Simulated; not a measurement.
Start from this file.

```xyz
3
Lattice="4.2359 0.0000 0.0000 -2.1180 3.6684 0.0000 0.0000 0.0000 4.2617" Properties=species:S:1:pos:R:3 pbc="T T T"
Y     0.0000    0.0000    0.0000
Ga    0.0000    2.4456    2.1309
Ga    2.1180    1.2228    2.1309
```

### Interpret the file: composition, symmetry and coordination.

The stoichiometry is YGa2. Its lattice is primitive hexagonal, its space group P6/mmm (No. 191). It adopts the structure known as AlB₂ type. In the cell are 1 Y, 2 Ga, which makes 1 formula unit. Each Y has twelve Ga at 3.24 Å. Ga is coordinated by six Y and three Ga (3.24 Å to Y, 2.45 Å to Ga). The bonds build a three-dimensional framework.

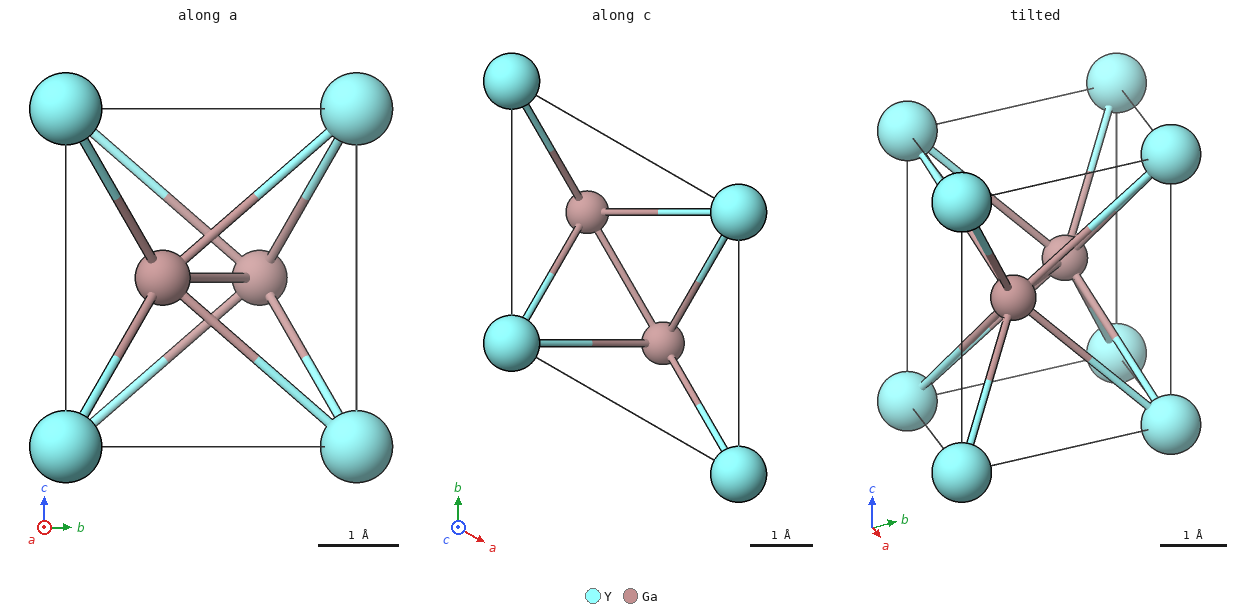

This ball-and-stick model is shown along the a axis, along the c axis and slightly off an axis. Thin lines show the conventional unit cell, with boundary atoms drawn in all their periodic places.

It goes back to a structure based on an entry of the Crystallography Open Database. It was relaxed at fixed volume with DFT r2SCAN, scalar-relativistic, plane waves, PAW.

At this level of theory the cell isn't at rest (stretched, at -4 GPa), so its distances can differ from those at equilibrium, the more so the softer the solid.

The r2SCAN fixed-volume relaxation behind this (3 atoms in its input) took 2 min (wall time) on one thread (processor not recorded). Command: `dft run input.yaml --threads 1 --pin off --max-ram 2560MiB --backend cpu --events-out ev --progress --plain --runs-dir out`. The program was a development build.
